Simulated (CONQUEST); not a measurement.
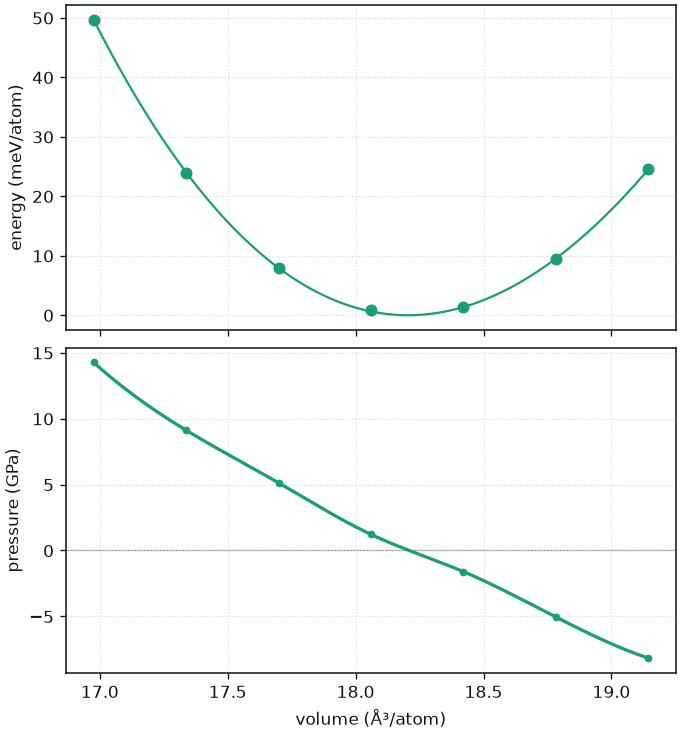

The plot gives the computed energy and pressure against volume for HfPd, space group Pm-3m (No. 221).

Cell as given: a = 3.306 Å, b = 3.306 Å, c = 3.306 Å, α = 90.00°, β = 90.00°, γ = 90.00°; 2 atoms.

How it was computed, with CONQUEST 1.3: DFT in numerical atomic orbitals with pseudopotentials, no spin polarisation; energies at scaled volumes of the given cell, shape and fractions fixed, counted from the fit's minimum, third-order Birch-Murnaghan fit. Level: PBE.

k mesh 8×8×8; occupations Fermi–Dirac; smearing width 0.05 eV; potentials PseudoDojo NC PBE; program settings basis DZ, grid points 32,32,32.

### How stiff is the solid, and where is its volume at rest?

A third-order Birch–Murnaghan fit gives V0 = 18.20 Å³/atom, B0 = 174 GPa and B′ = 3.2.

### How does the pressure vary with volume?

It falls from 14.26 GPa at volume 16.98 Å³/atom to −8.16 GPa at 19.14 Å³/atom, and changes sign near 18.22 Å³/atom.

Limits of the calculation: small atomic basis.

The computed values:

| volume (Å³/atom) | energy (meV/atom) | pressure (GPa) |
| --- | --- | --- |
| 16.98 | 49.69 | 14.26 |
| 17.34 | 23.85 | 9.12 |
| 17.70 | 7.96 | 5.13 |
| 18.06 | 0.86 | 1.22 |
| 18.42 | 1.30 | −1.60 |
| 18.78 | 9.38 | −5.04 |
| 19.14 | 24.55 | −8.16 |

Timing: the PBE equation of state behind this needed 21 min of wall time on one thread of AMD EPYC 7571. The host was shared, so the time is rough.
